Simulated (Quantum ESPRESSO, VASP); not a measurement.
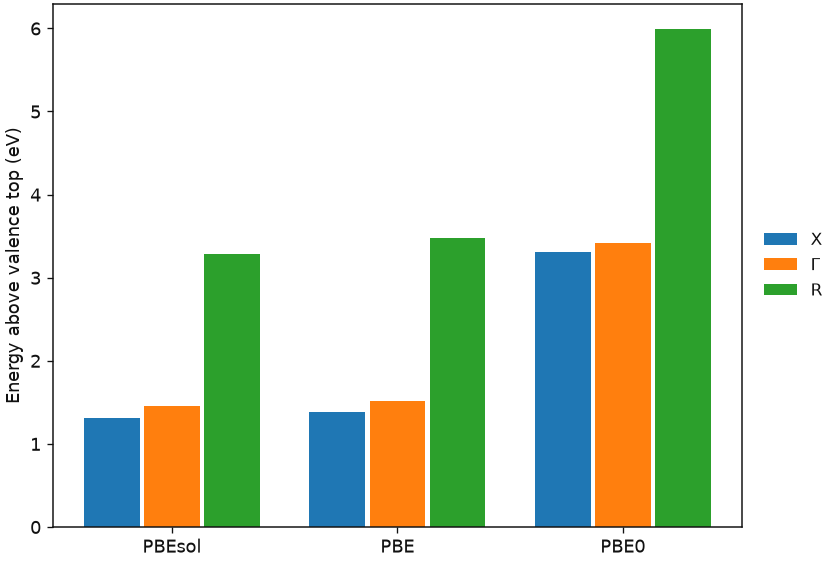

Lowest conduction level at each named k point, counted from the valence-band top at M, by several methods on one cell of cubic perovskite-type NbAgO$_{3}$, space group Pm-3m (No. 221), 5 atoms in the cell; cubic a = 4.024 Å. All runs are without spin-orbit coupling and carry no moments. The cell is at −4 GPa in PBE.

| method | program | X (eV) | Γ (eV) | R (eV) |
| --- | --- | --- | --- | --- |
| PBEsol | VASP | 1.31 | 1.46 | 3.29 |
| PBE | Quantum ESPRESSO | 1.38 | 1.51 | 3.48 |
| PBE0 | VASP | 3.31 | 3.42 | 5.99 |

Estimate the HSE06 values. It was run as: HSE06, VASP PAW PBE potentials, release 64 (Ag, Nb_sv, O), 4×4×4 k mesh, 520 eV cutoff, Gaussian smearing of 0.02 eV (VASP).

HSE06 screens off the long-range part of PBE0's exact exchange, so it lies between PBE and PBE0, here 0.71 eV under PBE0 at X. HSE06 gives 2.60 eV at X, 2.71 eV at Γ and 5.28 eV at R, which is +1.22 eV from PBE at X.

How do the methods rank at X?

From low to high: PBEsol 1.31, PBE 1.38, HSE06 2.60, PBE0 3.31 eV. Too close to rank are PBEsol against PBE (different programs, potentials, meshes and cutoffs).

Do the methods agree on which of these conduction levels is lowest?

Yes: all put it at X.

Settings. PBEsol: VASP PAW PBE potentials, release 64 (Ag, Nb_sv, O), 8×8×8 k mesh, 520 eV cutoff, Gaussian smearing of 0.02 eV (VASP 6.6.1). PBE: SG15 PBE 1.2, 4×4×4 k mesh, 1197 eV cutoff, Fermi-Dirac smearing of 0.05 eV (Quantum ESPRESSO 7.5). PBE0: VASP PAW PBE potentials, release 64 (Ag, Nb_sv, O), 4×4×4 k mesh, 520 eV cutoff, Gaussian smearing of 0.02 eV (VASP 6.6.1).

These are four of the 11 methods that were run on this cell. The runs come from different programs and meshes, which adds differences of its own. The cell comes from a database of computed structures, and whether it is the stable form of this composition wasn't checked. PBEsol, HSE06 and PBE0: the PAW data sets were made with another functional. LDA, GGA and most meta-GGA functionals understate gaps. HSE06 and PBE0: the k mesh is thin for exact exchange.

Wall times: PBE single point in Quantum ESPRESSO, 7.3 s on 4 MPI ranks. They ran on AMD EPYC 9R45 (Zen 5) or Intel Xeon 6975P-C (Granite Rapids). The hosts were shared with other jobs.
